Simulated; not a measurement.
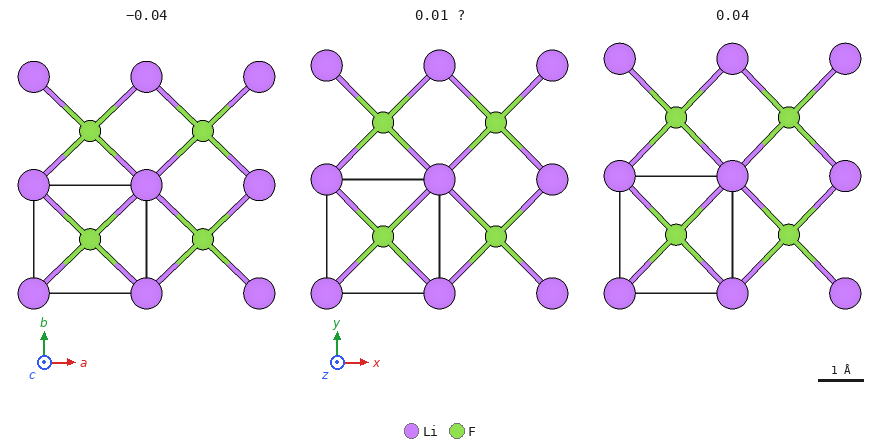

Energy scan for crystalline LiF (Pm-3m), in which the cell is strained along y alone, with the atoms kept at their fractional coordinates. x, y and z are the Cartesian axes of the input. The picture is a ball-and-stick view of the cell of the calculation, repeated 2 × 2 × 3 with one cell outlined, seen along the c axis.

Theory: DFT PBE, scalar-relativistic, plane waves, PAW. (plane-wave cutoff 420 eV; k-point mesh 10 × 10 × 10; occupations gaussian; smearing width 0.05 eV; no spin polarisation). Energies (free energies at the smearing named) are counted from the cell as listed in its source, which wasn't relaxed.

```json
{"strain": "−0.040", "E − E(ref) (meV/atom)": "11.7"}
{"strain": "−0.030", "E − E(ref) (meV/atom)": "6.5"}
{"strain": "−0.020", "E − E(ref) (meV/atom)": "2.9"}
{"strain": "−0.010", "E − E(ref) (meV/atom)": "0.7"}
{"strain": "0.000", "E − E(ref) (meV/atom)": "0.0"}
{"strain": "0.010", "E − E(ref) (meV/atom)": "?"}
{"strain": "0.020", "E − E(ref) (meV/atom)": "2.6"}
{"strain": "0.030", "E − E(ref) (meV/atom)": "5.6"}
{"strain": "0.035", "E − E(ref) (meV/atom)": "7.6"}
{"strain": "0.040", "E − E(ref) (meV/atom)": "9.9"}
```

Q: One row is withheld. What is its energy?

A: A straight line between the two neighbours gives 1.3 meV/atom. A cubic through the four nearest rows (−0.010, 0.000, 0.020, 0.030) gives, with Lagrange weights, (−0.1667)(0.7) + (0.6667)(0.0) + (0.6667)(2.6) + (−0.1667)(5.6) = 0.7 meV/atom. The calculation gives 0.7 meV/atom, so the cubic is right to the digits shown and the straight line 0.6 meV/atom too high, as the curve bends upwards here.

The whole profile:

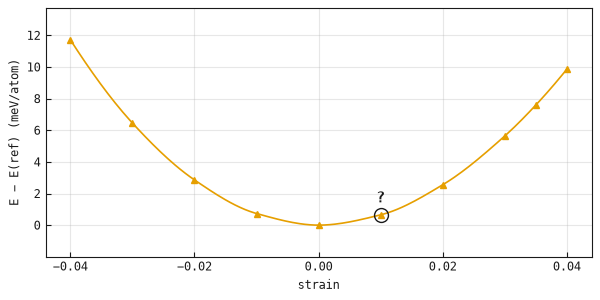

Timing: 10 of the runs behind this (PBE single point; inputs of 2 atoms) took 0.84 to 1.5 s of wall time each (median 1.3 s), on one thread (processor not recorded). Launch command: `dft run input.yaml --threads 1 --pin off --max-ram 1228MiB --backend cpu --events-out ev --progress --plain --runs-dir out`. The program was a development build.
